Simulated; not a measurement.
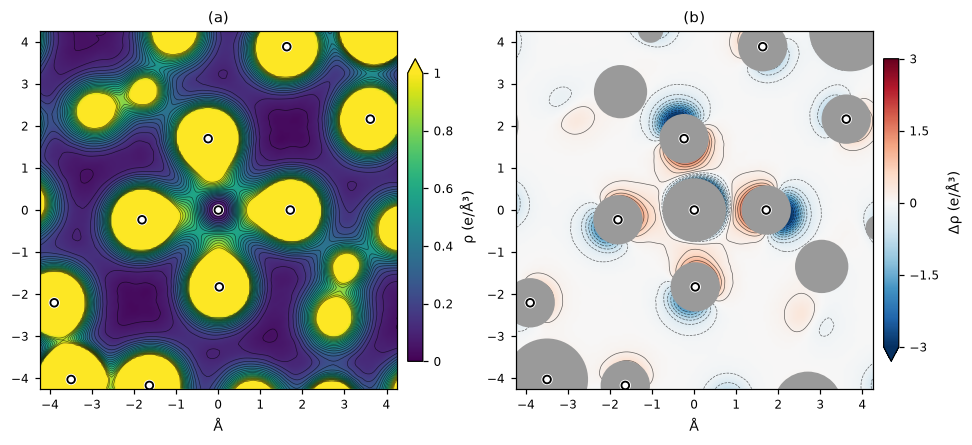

A point defect in TiO2, in a 48-site supercell (relaxed): (a) valence pseudo-density and (b) its difference from the perfect crystal, on a plane through the defect site (centre) and two of its neighbours; periodic copies of the defect may show near the edges. Circles mark nuclei; grey discs cover the cores in (b).

Host space group Pbcn; k mesh 2×2×2, Gaussian smearing of 0.05 eV; spin-polarised. Periodic copies of the defect are only 8.7 Å apart, so its states may overlap. The defect started at one place with small seeded moments; other sites and spin states weren't tried.

Level of theory: DFT PBE, scalar-relativistic, plane waves, PAW.

**Which defect is it: an oxygen vacancy, P on a titanium site or interstitial Li?**

P on a titanium site: the site holds an atom whose density differs from that of its host twins. Counted by group (filled d shells left out), the cell holds 1 valence electron more than the perfect one, and no moment. The electron count is odd, yet no moment remains: both spins share partly filled bands (by smearing, or filled at some k-points only), which isn't shown to be the ground state.

Run times: 3.1 min (neutral defect) and 7.2 s (perfect supercell), on 4 threads of Intel(R) Xeon(R) Platinum 8488C (Sapphire Rapids), on a shared host.
